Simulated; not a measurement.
**Single-point calculation of TiPbO$_{3}$**

TiPbO$_{3}$ (P4mm, 5 atoms in the cell), computed with DFT PBE, scalar-relativistic, plane waves, PAW, no spin polarisation.

The structure derives from an entry of the Crystallography Open Database. Figures and captions count atoms from 1; the log counts them from 0 in places.

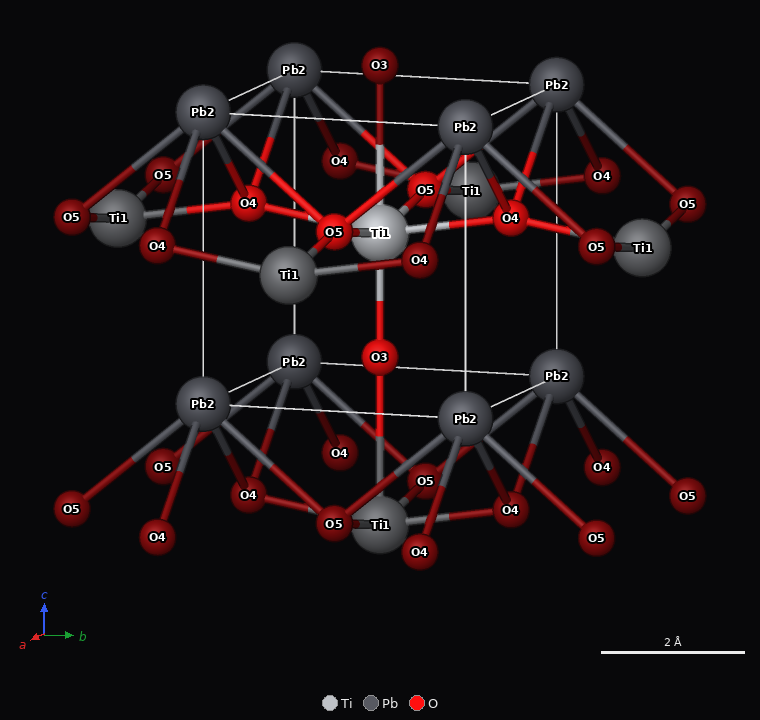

**Figure 1.** The structure (ball-and-stick view of the cell of the calculation, seen slightly off an axis; neighbours outside the cell are drawn fainter; atoms are numbered from 1 in the order of the input). An atom can appear more than once, as a periodic image.

Input file:
```yaml
crystal:
  lattice:
    - [3.8992002826, 0.0, 0.0]
    - [0.0, 3.8992002826, 0.0]
    - [0.0, 0.0, 4.1499003008]
  atoms:
    - { symbol: Ti, position: [0.5, 0.5, 0.5382] }
    - { symbol: Pb, position: [0.0, 0.0, 0.0] }
    - { symbol: O, position: [0.5, 0.5, 0.113] }
    - { symbol: O, position: [0.5, 0.0, 0.615] }
    - { symbol: O, position: [0.0, 0.5, 0.615] }
basis:
  ecutwfc: 420
kpoints:
  mp_grid: { grid: [6, 6, 4] }
hamiltonian:
  xc: pbe
scf:
  occupations: { method: gaussian, width: 0.1 }
output:
  forces: true
  stress: true
  eigenvalues: true
```

Run on 4 threads of Intel Xeon @ 2.80GHz (Skylake/Cascade Lake), 24 GiB of memory available, shared host.

Launched with:
```bash
dft run input.yaml --threads 4 --pin off --max-ram 9216MiB --backend cpu --events-out ev --progress --plain --runs-dir out
```

Output:
```
Engine: dft, x86_64-unknown-linux-gnu
Pseudopotentials: kind: paw
Pseudopotential: Ti, paw, valence charge 12, recommended cutoff 420 eV (normal), Ti.paw
Pseudopotential: Pb, paw, valence charge 14, recommended cutoff 420 eV (normal), Pb.paw
Pseudopotential: O, paw, valence charge 6, recommended cutoff 420 eV (normal), O.paw
Functional definition: PBE
  parameter kappa = 0.804
  parameter beta = 0.06672455060314922
  exchange = pbe_x(kappa = kappa, mu = beta*pi^2/3)
  correlation = pbe_c(beta = beta)
Crystal: 5 atoms, lattice volume = 63.094 Å³
Basis set: ecut = 420 eV, 1261 PW (Γ), exchange–correlation on 54×54×60 points (8 copies of the dense FFT grid, shifted against one another)
Bands: 27, of which v1, the nominal top of the filled ones, is band 22 counted from 1 (21 counted from 0)
Symmetry: 8 space group operations
Space group: P4mm (ITA 99), of the structure as read, at distance tolerance 4.0e-5 Å
k-points: 30 of 144 (time reversal used)
Non-local potential: Ti, projectors of the file, l = 0: 3, l = 1: 2, l = 2: 3, l = 3: 1
Non-local potential: Pb, projectors of the file, l = 0: 2, l = 1: 2, l = 2: 2, l = 3: 2
Non-local potential: O, projectors of the file, l = 0: 2, l = 1: 2, l = 2: 1
PAW form: soft (Blöchl's): semilocal exchange-correlation on the pseudo side does not see the compensation charge
PAW one-centre angular grid: Ti, 590 points (default); XC on 64 Gauss nodes
PAW one-centre angular grid: Pb, 590 points (default); XC on 64 Gauss nodes
PAW one-centre angular grid: O, 110 points (default); XC on 64 Gauss nodes
Initial density: superposition of atomic densities (neutral atoms: chi_scale 0, normalization atom), corrected by the library's trained network
Initial wavefunctions: pseudopotential atomic-orbital guess
Functional: x = pbe(κ = 0.804, μ = 0.2195149727645171), c = pbe(β = 0.06672455060314922)
SCF iter   1: F=—  HF=-16112.445303 eV  |F-HF|=—  |Δ(HF+E_count)|=         —  Δρ=1.68e-3  dr2=9.92e-4  ethr=1.77e-3  ⟨swp⟩=6.3  Hψ=3828  notcnv=0
preconditioner: auto → Resta (q_TF=auto, 2.569 Å⁻¹)  ε∞=5.9  [insulator: Δε(μ)=1.769 eV  Ē_g=12.731 eV  σ=0.100 eV  W_gap=1.00  n_scr=18 (ndim 8)  ℏωp=28.0 eV  f_vac=0.000  D(μ)=0.00/eV (n_scr^D=0)  ε∞_Penn≈5.9]
SCF iter   2: F=—  HF=-16112.445617 eV  |F-HF|=—  |Δ(HF+E_count)|=   3.14e-4  Δρ=7.53e-4  dr2=1.44e-4  ethr=2.25e-6  ⟨swp⟩=2.0  Hψ=1329  notcnv=0
SCF iter   3: F=—  HF=-16112.445846 eV  |F-HF|=—  |Δ(HF+E_count)|=   2.28e-4  Δρ=2.28e-4  dr2=2.18e-5  ethr=3.28e-7  ⟨swp⟩=2.0  Hψ=1070  notcnv=0
automatic band count: iteration 3 solves 26 bands in place of 27: the levels show a gap, and the empty bands left out lie too high to hold charge; the band table lists the bands solved (type scf.n_extra_bands for more)
SCF iter   4: F=—  HF=-16112.445840 eV  |F-HF|=—  |Δ(HF+E_count)|=   6.10e-6  Δρ=4.04e-5  dr2=9.66e-7  ethr=4.96e-8  ⟨swp⟩=3.0  Hψ=1498  notcnv=0
iter 5 did not close the SCF: its close was put off for the readings that it lacked (scf_convergence_deferred on its scf_iter line)
SCF iter   5: F=-16112.445840 eV  HF=-16112.445840 eV  |F-HF|=1.82e-8  |Δ(HF+E_count)|=   2.22e-7  Δρ=1.05e-5  dr2=7.71e-8  ethr=2.20e-9  ⟨swp⟩=2.2  Hψ=1181  notcnv=0
SCF iter   6: F=-16112.445840 eV  HF=-16112.445840 eV  |F-HF|=8.29e-10  |Δ(HF+E_count)|=   1.24e-8  Δρ=3.81e-6  dr2=8.69e-9  ethr=1.75e-10  ⟨swp⟩=3.8  Hψ=3338  notcnv=0
SCF 1 converged in 6 iterations: F = -16112.445840 eV  dr2 = 8.69e-9
  greatest PAW one-centre occupation: 0.999 electrons in one spin orbital (limit 2), on the Ti atom at site 0 (counted from 0), in its partial waves of l = 0
```

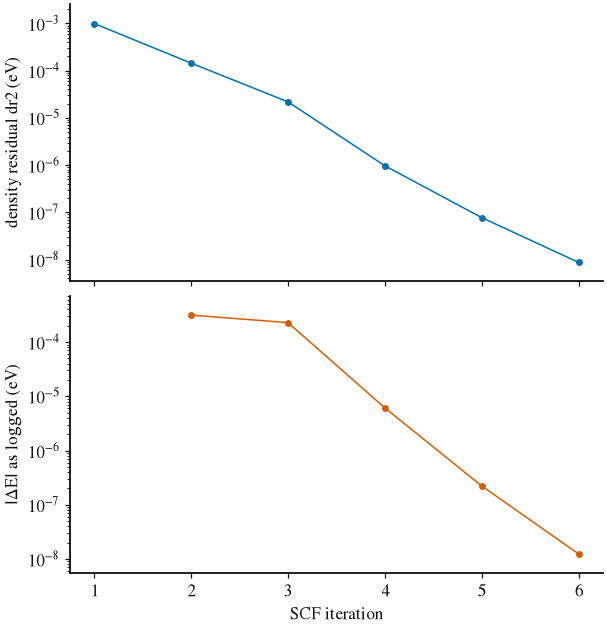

**Figure 2.** Convergence of the self-consistent field: density residual dr2 and size of the energy change against the SCF iteration. The residual falls at every step.

```
SCF converged after 6 iterations
Free energy (F): -16112.445840 eV
Harris-Foulkes:  -16112.445840 eV  (|F-HF|=8.29e-10)
Internal energy: -16112.445840 eV  (E = F + TS)
E sigma→0 (E₀):  -16112.445840 eV
Fermi energy:    11.304832 eV
--- Per-component energies (eV) ---
  E_band       = -174.095871
  E_kinetic    = 1086.795187
  E_local      = -2686.052386  (includes V_loc(G=0)·N_el)
  E_nonlocal   = 497.434597
  E_hartree    = 1035.813134
  E_xc         = -542.919126
  E_vxc        = -540.968235  (∫ρ·V_xc dr)
  E_paw        = -11921.494737  (= ΣΔE_a)
  E_vpaw       = -602.939239  (= ΣTr[D̂ρ^β])
  E_aug_tail   = 0.007521  (compensation charges beyond the density's cutoff)
  E_ewald      = -3582.030029
  E_smearing   = -0.000000  (= −TS)
  E_closure    = -0.000000  (closes the sum)
  Σ components = -16112.445840   (vs F -16112.445840, Δ=0.00e0)
--- Forces (eV/Å), atoms counted from 1 ---
  atom   1  Ti     0.00000000     0.00000000     0.10042106
  atom   2  Pb     0.00000000     0.00000000     0.09797699
  atom   3  O     -0.00000000     0.00000000    -0.27482966
  atom   4  O      0.00000000    -0.00000000     0.03819309
  atom   5  O      0.00000000    -0.00000000     0.03819309
  max |Σ_I F_I| component: 4.54e-5 eV/Å
--- Stress (GPa, compression-positive) ---
        4.753869      -0.000000       0.000000
       -0.000000       4.753869      -0.000000
        0.000000      -0.000000       6.302489
  P = ⅓ Tr σ = 5.2701 GPa (52.701 kbar)
--- Band table (eV; the first three rows and the last of 30) ---
  k-point 0: bands = ["-46.3111", "-22.6900", "-22.5566", "-22.5566", "-7.6996", "-6.6785", "-6.4669", "-5.1098", "-5.1098", "-5.0780", "-5.0087", "-4.8855", "4.3023", "6.4699", "6.4699", "6.9217", "8.1381", "8.1381", "8.5571", "8.6052", "9.0433", "9.0433", "12.1919", "13.2545", "13.2545", "14.6058"]
  k-point 1: bands = ["-46.3109", "-22.7067", "-22.5560", "-22.5560", "-7.5297", "-6.6336", "-6.4251", "-5.1222", "-5.1222", "-5.0770", "-5.0002", "-4.9408", "3.5854", "6.4995", "6.4995", "7.0081", "7.9829", "7.9829", "8.4814", "8.8304", "9.1247", "9.1247", "12.1911", "13.6626", "13.6626", "14.6117"]
  k-point 2: bands = ["-46.3107", "-22.7232", "-22.5554", "-22.5554", "-7.3454", "-6.5856", "-6.3907", "-5.1345", "-5.1345", "-5.0759", "-4.9992", "-4.9924", "3.0917", "6.4147", "6.5116", "6.5116", "7.8875", "7.8875", "8.4095", "9.1831", "9.1831", "10.0188", "12.1903", "13.1964", "14.0850", "14.0850"]
  k-point 29: bands = ["-46.3079", "-22.7160", "-22.6197", "-22.6197", "-6.6006", "-6.6006", "-6.4332", "-5.0518", "-5.0362", "-4.7973", "-4.6918", "-4.6918", "3.5309", "5.2031", "5.2031", "5.4840", "6.1590", "6.2280", "6.4008", "9.6660", "9.6660", "9.8760", "13.8730", "13.8730", "14.1613", "17.0345"]
```

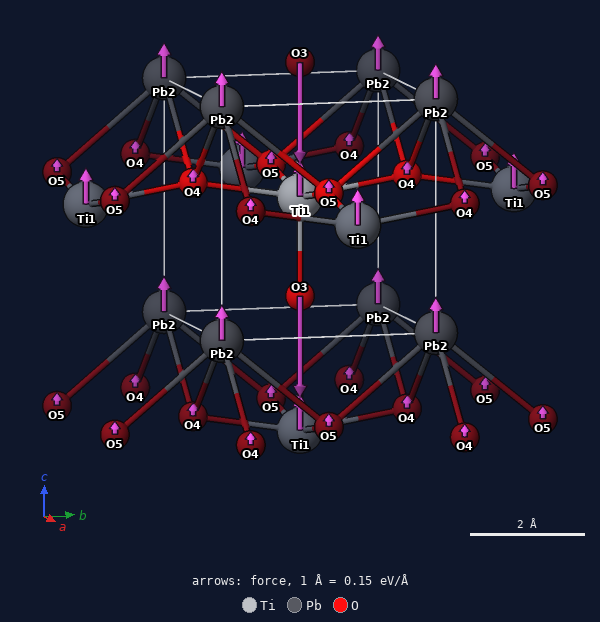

**Figure 3.** Forces on the atoms as pink arrows (ball-and-stick view of the cell of the calculation, seen slightly off an axis; neighbours outside the cell are drawn fainter; atoms are numbered from 1 in the order of the input). The largest act on O3 (0.27 eV/Å); Ti1 (0.10 eV/Å); Pb2 (0.10 eV/Å). The geometry is not a stationary point of this energy.

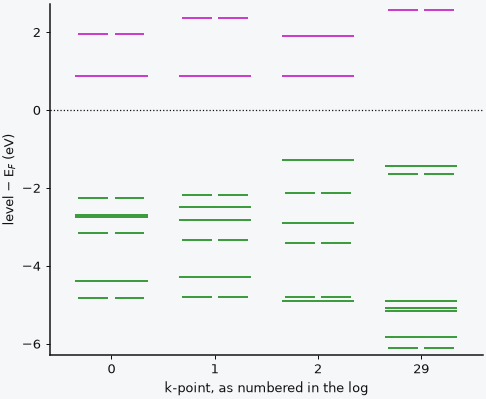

**Figure 4.** Kohn–Sham levels near the Fermi level (dotted) at the few k-points that the log prints; levels within 0.02 eV of each other stand side by side. Among these points the highest filled and lowest empty levels are 2.17 eV apart; the gap on the full mesh, 1.77 eV, has an edge at a point that isn't printed.

Key numbers:

```json
{"quantity": "outcome", "value": "converged"}
{"quantity": "space group (tolerance 0.01 Å)", "value": "P4mm (99)"}
{"quantity": "electrons treated", "value": "44"}
{"quantity": "free energy", "value": "−16112.4458 eV"}
{"quantity": "Fermi energy", "value": "11.305 eV"}
{"quantity": "gap on the k-point mesh", "value": "1.77 eV"}
{"quantity": "pressure", "value": "5.27 GPa"}
{"quantity": "largest force (length of the vector)", "value": "0.275 eV/Å"}
{"quantity": "wall time", "value": "1.6 s (CPU time 4.5 s)"}
{"quantity": "peak memory", "value": "0.47 GiB"}
```

Spin–orbit coupling is left out, which matters for Pb. The cell is under a pressure of 5.3 GPa at this level, so it is not at its equilibrium volume.
